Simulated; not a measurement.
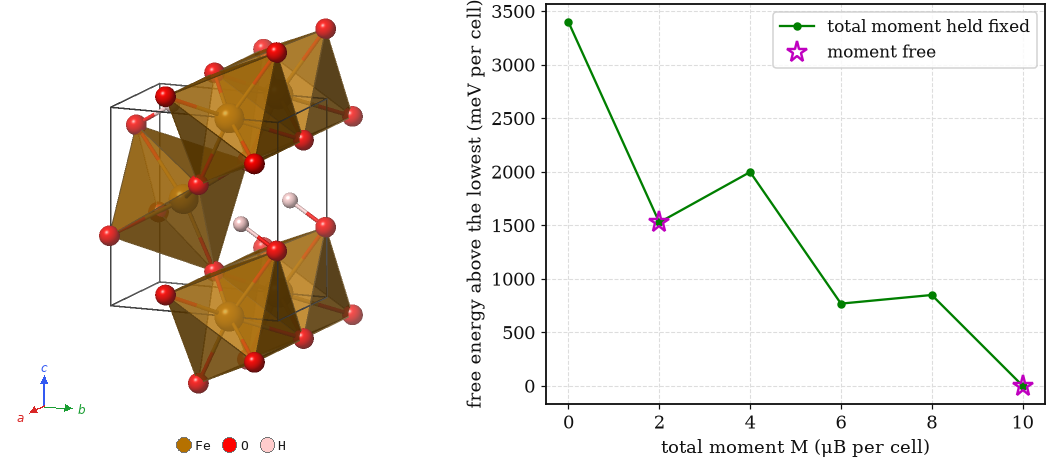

Beside the plot: the structure in its conventional cell.

Fixed-spin-moment scan.
- system: FeHO2 (Pmn2_1, 8 atoms in the cell)
- method: unnamed code, DFT, PBE+U, PAW, plane waves, scalar-relativistic; cutoff 420 eV, 7×5×4 k-mesh, Fermi–Dirac smearing of 0.05 eV, collinear spins, U = 3.9 eV on Fe d

Which total moment is preferred in this cell?

Answer. Among the held moments the energy is lowest at M = 10 μB (the edge of the range scanned). The best free run ends at M = 10.0 μB, at or below every held value. The curve has 2 local minima, at M = 2 and 6 μB; under a Hubbard U, a held point can also sit in a higher orbital state. Antiparallel orders weren't tried, and these are the states found from these starts; lower ones may exist.

How far does the point at M = 0 lie above the minimum?

Answer. About 3400 meV per cell. That run is non-magnetic, so this is the energy of forming the moments, not the difference to an antiparallel order, which the scan doesn't reach.

Run times: 8 timed runs behind this (inputs of 8 atoms) took 9.4 to 38 s of wall time each (median 20 s), on 2 threads of Arm Neoverse V1. The hosts were shared, so the times are rough. The program was a development build.
